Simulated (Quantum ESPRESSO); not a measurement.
System: InCuS₂.

```
In Cu S
1.0
     5.52300    0.00000    0.00000
     0.00000    5.52300    0.00000
     0.00000    0.00000   11.12000
In Cu S
4 4 8
Cartesian
  2.7615 0.0000 2.7800
  0.0000 2.7615 8.3400
  0.0000 0.0000 5.5600
  2.7615 2.7615 0.0000
  0.0000 2.7615 2.7800
  2.7615 0.0000 8.3400
  0.0000 0.0000 0.0000
  2.7615 2.7615 5.5600
  1.3807 3.9434 4.1700
  4.1422 1.1819 9.7300
  1.5796 1.3807 6.9500
  4.3411 4.1422 1.3900
  4.1422 1.5796 4.1700
  1.3807 4.3411 9.7300
  1.1819 1.3807 1.3900
  3.9434 4.1422 6.9500
```

Space group I-42d.

Computed with Quantum ESPRESSO Kohn-Sham DFT of a periodic cell, PBE, SSSP 1.3 efficiency PBE in Quantum ESPRESSO.

What can the converged valence pseudo-density tell about the bonding?

Answer. Cu–S (2.29 Å): ρ at the midpoint is about 0.53 e/Å³.
In–S (2.52 Å): the density is about 0.45 e/Å³ at the midpoint.

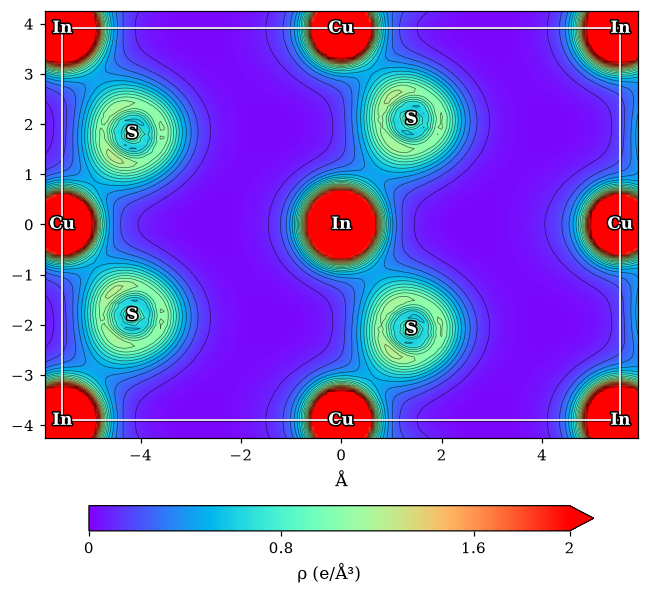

Computed valence pseudo-density on the (11̄0) plane of the conventional cell. 

The PBE single point behind this (8 atoms in its input) took 5 min on 2 MPI ranks of Arm Neoverse V1. The host was shared with other jobs. Quantum ESPRESSO was version 7.5.
